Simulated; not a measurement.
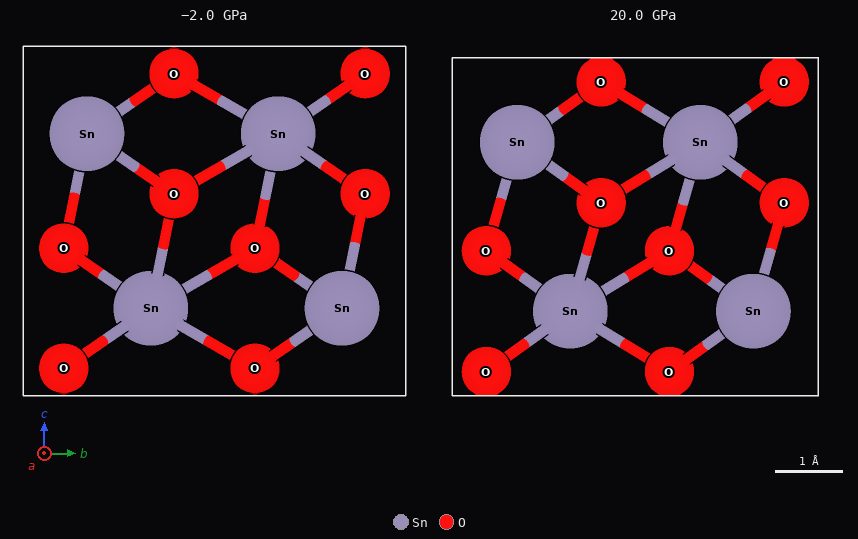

A crystal of SnO2 (set up in Pbcn), relaxed (cell and atoms) at several target pressures. The picture shows the first and the last member. Style: ball-and-stick. Shown: the cell of the calculation, along the a axis.

Computed with an electronic-structure code: DFT LDA, scalar-relativistic, plane waves, PAW. (plane-wave cutoff 420 eV; k-point mesh 6 × 6 × 6; occupations gaussian; smearing width 0.02 eV; no spin polarisation; cell and atoms relaxed; force threshold 0.008 eV/Å)

| pressure (GPa) | volume (Å³/atom) | a (Å) | b (Å) | c (Å) | band gap (eV) |
| --- | --- | --- | --- | --- | --- |
| −2.0 | 11.738 | 4.719 | 5.718 | 5.221 | 1.38 |
| 0.0 | 11.617 | 4.703 | 5.695 | 5.204 | 1.50 |
| 2.0 | ? | ? | ? | ? | ? |
| 5.0 | 11.339 | 4.670 | 5.641 | 5.164 | 1.75 |
| 10.0 | 11.089 | 4.646 | 5.588 | 5.126 | 1.98 |
| 20.0 | 10.647 | 4.623 | 5.474 | 5.049 | 2.37 |

Q: Estimate the missing row from the others, and compare with the calculation.

A: Murnaghan's form V = V₀(1 + B′P/B₀)^(−1/B′), with V₀ = 11.617 Å³ from the row at zero pressure, fits the other rows with B₀ = 199 GPa and B′ = 3.22 (largest miss 0.002 Å³). At 2.0 GPa it gives 11.617 × (1 + 3.22 × 2.0/199)^(−1/3.22) = 11.503 Å³ per atom. The calculation gives 11.501 Å³/atom (a = 4.689 Å, b = 5.673 Å, c = 5.188 Å). The estimate is 0.002 Å³/atom too high. For the gap a parabola through the rows −2.0, 0.0, 5.0 gives 1.61 eV, and the calculation 1.61 eV (semilocal gaps, lower than measured ones as a rule). From the first member to the last: O–Sn 2.029 → 1.966 Å, O–Sn 2.101 → 2.053 Å, O–Sn 2.058 → 2.012 Å.

The whole series:

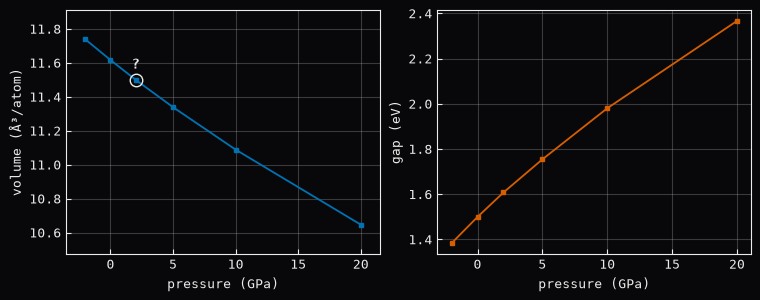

Whether another phase lies lower wasn't checked.

Run times: 6 of the runs behind this (inputs of 12 atoms) needed 98 s to 2.7 min of wall time each (median 2 min), on 2 threads of Arm Neoverse V2. Among them: LDA cell relaxation, 2.2 min. Launch command: `dft run input.yaml --threads 2 --pin off --max-ram 5120MiB --backend cpu --events-out ev --progress --plain --runs-dir out`. The hosts were shared, so the times are rough. The program was a development build.
